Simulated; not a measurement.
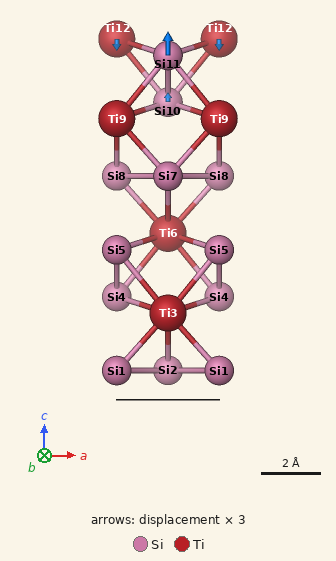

A constrained relaxation of a slab of composition TiSi2 (cut from the Cmcm phase). The starting structure is drawn; blue arrows show the displacements, 3 times their true length.

Style: ball-and-stick. Shown: the cell of the calculation, outlined in the plane, without the vacuum, along the b axis.

Case: clean slab, lower half held. The slab is the (0 1 0) face of TiSi2. 6 atoms are held fixed.

Level of theory: DFT PBEsol, scalar-relativistic, plane waves, PAW.

Input file:
```yaml
crystal:
  lattice:
    - [3.5170496077, 0.0, 0.0]
    - [0.0, 3.5556151843, 0.0]
    - [0.0, 0.0, 28.382891045]
  atoms:
    - { symbol: Si, position: [0.0, 0.25, 0.2994761875] }
    - { symbol: Si, position: [0.5, 0.75, 0.2997397362] }
    - { symbol: Ti, position: [0.5, 0.25, 0.3689841548] }
    - { symbol: Si, position: [0.0, 0.75, 0.3889698836] }
    - { symbol: Si, position: [0.0, 0.25, 0.4453920619] }
    - { symbol: Ti, position: [0.5, 0.75, 0.4653777907] }
    - { symbol: Si, position: [0.5, 0.25, 0.5346222093] }
    - { symbol: Si, position: [0.0, 0.75, 0.534885758] }
    - { symbol: Ti, position: [0.0, 0.25, 0.6041301766] }
    - { symbol: Si, position: [0.5, 0.75, 0.6241159054] }
    - { symbol: Si, position: [0.5, 0.25, 0.6805380837] }
    - { symbol: Ti, position: [0.0, 0.75, 0.7005238125] }
basis:
  ecutwfc: 420
kpoints:
  mp_grid: { grid: [8, 8, 1] }
hamiltonian:
  xc: pbesol
scf:
  occupations: { method: gaussian, width: 0.1 }
output:
  forces: true
  eigenvalues: true
  write_density: true
  write_potential: true
  elf: true
  volumetric_format: npy
relax:
  adjacent_minimum: "off"
  f_tol: 0.03
  max_steps: 70
  constraints: [{ sites: [0, 1, 2, 3, 4, 5] }]
efield:
  axis: 3
  dipole_correction: true
  ramp_width: 0.04
```

Launched with:
```bash
dft run input.yaml --threads 1 --pin off --max-ram 2560MiB --backend cpu --events-out ev --progress --plain --runs-dir out
```

Q: What did the optimiser do to the structure, and how much energy did it gain?

A: The largest move is that of Si11, 0.28 Å along the normal (+c). Largest moves by element: Si 0.28 Å, Ti 0.14 Å. The lattice vectors keep their values. Some distances before and after: Ti9–Si11 2.792 → 3.008 Å, Si10–Ti12 2.792 → 2.599 Å, Ti9–Ti12 3.263 → 3.140 Å, Si10–Si11 2.393 → 2.506 Å. Bond angles that change, for instance: Si11–Ti12–Si11 154.4° → 173.2°, Si10–Ti12–Si11 105.1° → 115.6°, Si10–Ti12–Si10 78.1° → 85.2°. The energy falls by 0.211 eV per cell of the calculation in 4 geometry steps. The largest force component left free by the constraints goes from 1.2 to 0.017 eV/Å. Cost: 6.8 min on 1 thread of AMD EPYC 7R43 64-Core Processor (Zen 3), on a shared host, peak memory 0.72 GiB.
